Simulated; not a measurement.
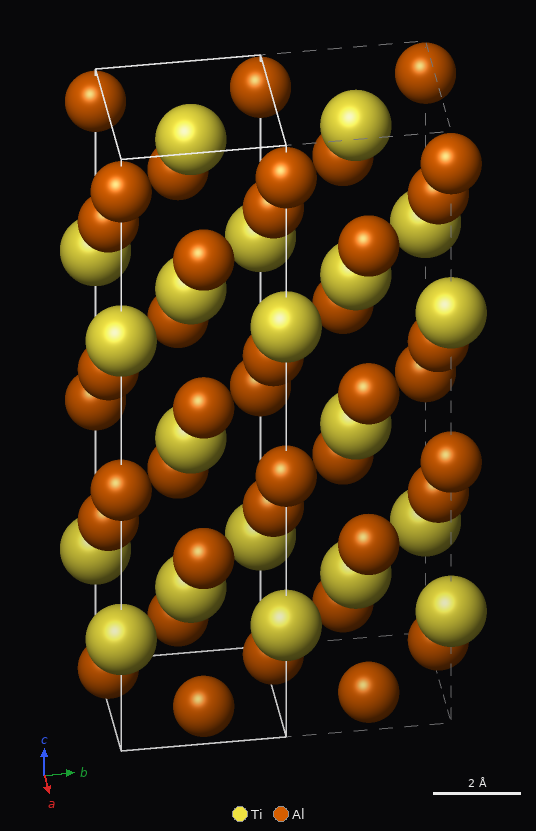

Spheres-only representation of a periodic structure, projected from a general direction. A block of 1×2×1 cells is shown, with one conventional unit cell in solid outline. Cell: a = 3.883 Å, b = 3.883 Å, c = 16.444 Å, α = 90.00°, β = 90.00°, γ = 90.00°.

Chemical formula Ti3Al5. The structure has P4mm (No. 99) symmetry and a primitive tetragonal lattice. The cell has 16 atoms, namely 6 Ti, 10 Al.

The initial geometry was a structure listed in the Materials Project. The crystal was then opened or pressed together across a cut. The program was used for an electronic-structure calculation on it.

At this level of theory the run's own cell isn't at rest (forces up to 0.7 eV/Å), so its distances can differ from those at equilibrium, the more so the softer the solid.

Cost: the PBEsol single point behind this (16 atoms in its input) took 25 s of wall time on 2 threads of Arm Neoverse V2, with a peak memory of 0.81 GiB. The host was shared, and the program was a development build.
